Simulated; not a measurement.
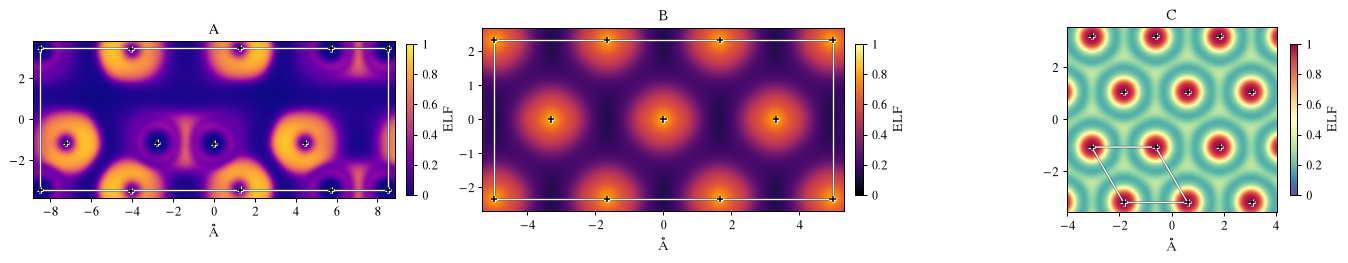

The electron localisation function of 3 systems, each on a plane through atoms (crosses mark nuclei in the plane).

Theory: DFT PBEsol, scalar-relativistic, plane waves, PAW.

System 1: InSe, the (110) plane of the conventional cell. Space group P1; not relaxed (largest force 1.7 eV/Å).

```
In Se
1.0
     2.00293   -3.46917    0.00000
    -4.00585    0.00000    0.00000
     0.00000    0.00000  -17.00217
In Se
4 4
Direct
  0.33331 0.66663 0.83165
  0.68658 0.36054 0.33165
  0.33336 0.66670 0.66835
  0.64675 0.30613 0.16835
  0.30276 0.62490 0.40687
  0.66654 0.33316 0.90687
  0.36391 0.70843 0.09313
  0.66679 0.33351 0.59313
```

System 2: Au, the (11̄0) plane of the calculation cell. Space group Im-3m; a structure from a database of computed crystals, not necessarily the ambient phase; computed pressure about −9 GPa in this cell.

System 3: Co, the (001) plane of the conventional cell. Space group P6₃/mmc; spin-polarised.

> Which map belongs to which system?

Panel A is system 1, InSe: the plane holds In and Se. In–In (2.78 Å): the ELF reaches about 0.55 near the midpoint. Panel B is system 2, Au: the plane holds Au. Au–Au (2.87 Å): the ELF is about 0.20 at the midpoint (no shared electron pair shows on this line). Panel C is system 3, Co: the plane holds Co. Co–Co (2.46 Å): the ELF is about 0.25 at the midpoint; no localised pair shows between them.

Wall-clock times: PBEsol cell relaxation (2 atoms), 29 s on one thread of Intel Xeon 6975P-C (Granite Rapids); PBEsol single point (2 runs, 6 to 8 atoms), 22 s to 2.2 min each on 2 threads of Intel Xeon Platinum 8488C (Sapphire Rapids). Each time covers all that its run computed. The hosts were shared, so the times are rough. The program was a development build.
